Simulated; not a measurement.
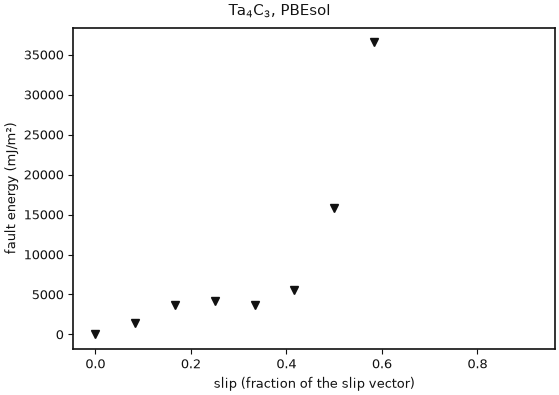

Plotted: fault energy against slip for Ta₄C₃, space group R3m (No. 160).

The given structure:
```xyz
7
Lattice="-3.1033 0.0000 0.0000 -1.5516 -2.6875 0.0000 1.5516 0.8958 10.1645" Properties=species:S:1:pos:R:3 pbc="T T T"
Ta   -1.4442   -0.8338    1.9248
Ta   -1.4442   -0.8338    9.5814
Ta    0.1075    0.0620    7.0959
Ta   -2.9958   -1.7296    4.5989
C    -1.4442   -0.8338    5.8652
C    -4.5475   -2.6255    0.5824
C     0.1075    0.0620    3.2818
```

Method: rigid slide of a crystal across a plane by tilting cell vector c, one fault a cell, unrelaxed, by plane-wave density functional theory with PAW datasets, free energies less that of the undisturbed cell; scalar-relativistic. Level: PBEsol, no spin polarisation.

```csv
setting,value
wave cutoff,420 eV
k mesh,14×14×4
occupations,Gaussian
smearing width,0.15 eV
k shift,"(0, 0, 0) (mesh steps)"
start,relaxed
height of the cut,0 (fraction of cell vector c)
slip vector,"(1, 1) (multiples of cell vectors a and b)"
```

The points at slip 0.7500, 0.8333 and 0.9167 are left out of the plot. What values does the calculation give there?

| slip (fraction of the slip vector) | fault energy (mJ/m²) |
| --- | --- |
| 0.7500 | 36371.7 |
| 0.8333 | 14510.8 |
| 0.9167 | 2570.5 |

Caveats: atoms far too close at some points of the scan.

Cost: 11 of the runs behind this (PBEsol single point; inputs of 7 atoms) took 15 to 25 s of wall time each (median 16 s), on 2 threads of Intel Xeon Platinum 8581C (Emerald Rapids). Launch command: `dft run input.yaml --threads 2 --pin off --max-ram 5120MiB --backend cpu --events-out ev --progress --plain --runs-dir out`. The hosts were shared with other jobs. The program was a development build.
